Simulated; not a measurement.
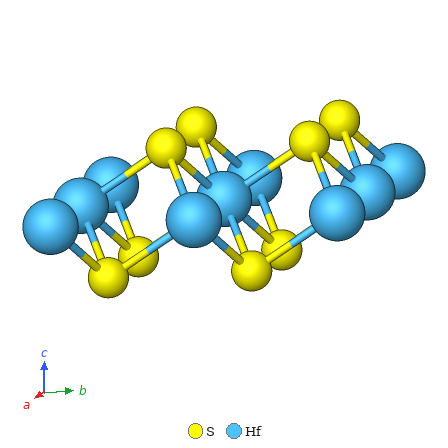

System: HfS₂ (a slab or sheet, periodic in two directions). The picture shows the slab (repeated in the plane, vacuum cut away).

The given structure:
```xyz
3
Lattice="3.6179 0.0000 0.0000 -1.8089 3.1332 0.0000 0.0000 0.0000 31.8256" Properties=species:S:1:pos:R:3 pbc="T T T"
S     1.8089    1.0444   14.4573
Hf    0.0000    0.0000   15.9128
S     0.0000    2.0888   17.3684
```

One of the inputs:
```
crystal:
  lattice:
    - [3.6178935023, 0.0, 0.0]
    - [-1.8089467512, 3.1331876811, 0.0]
    - [0.0, 0.0, 31.8256452916]
  atoms:
    - { symbol: S, position: [0.6666666667, 0.3333333333, 0.4542641854] }
    - { symbol: Hf, position: [0.0, 0.0, 0.5] }
    - { symbol: S, position: [0.3333333333, 0.6666666667, 0.5457358146] }
  periodic: [true, true, false]
basis:
  ecutwfc: 420
kpoints:
  mp_grid: { grid: [12, 12, 1] }
  band_path:
    path:
      - [0, 0, 0]
      - [0.5, 0, 0]
      - [0.3333333333333, 0.3333333333333, 0]
      - [0, 0, 0]
    npoints: 8
hamiltonian:
  xc: pbe
  dispersion: d3bj
scf:
  occupations: { method: gaussian, width: 0.02 }
output:
  forces: true
  stress: true
  eigenvalues: true
  write_density: true
  write_potential: true
  elf: true
  volumetric_format: npy
efield:
  axis: 3
  amplitude: -0.2
```

Launched with:
```bash
dft run input.yaml --threads 1 --pin off --max-ram 2560MiB --backend cpu --events-out ev --progress --plain --runs-dir out
```

How it was computed, with an electronic-structure code: a free-standing sheet in an external electric field along +c, atoms held, the sheet is isolated along c, plane waves with PAW datasets, Γ-centred k mesh. Level: PBE with D3(BJ), no spin polarisation.

- wave cutoff: 420 eV
- k mesh: 12×12×1
- occupations: Gaussian
- smearing width: 0.02 eV
- cell kind: slab
- boundary: isolated

Describe the result: the energy change against field along the normal. The field along the normal takes the values −0.20, 0.00, 0.10, 0.20, 0.35 V/Å.

A parabola through the points at small field, E = −pF − αF²/2, gives a polarisability α of 0.29 e·Å²/V per cell and a dipole p of 0.000 e·Å, zero within the fit. Among the computed points the energy change is highest at 0.00 V/Å and falls on both sides, to −5.90 meV/cell at −0.20 V/Å and −18.08 meV/cell at 0.35 V/Å, as the field polarises the system.

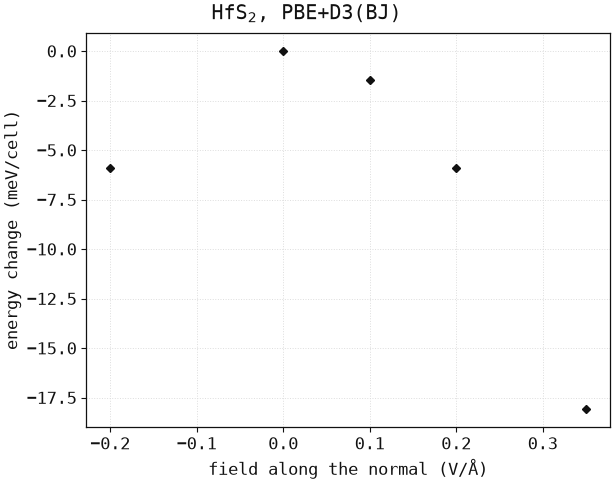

Keep in mind: xc potential rough in thin density.

Cost: 4 timed runs behind this (PBE+D3(BJ) single point; inputs of 3 atoms) took 69 to 74 s of wall time each, on one thread of Intel Xeon at 2.5 GHz (Skylake/Cascade Lake). The hosts were shared, and the program was a development build.
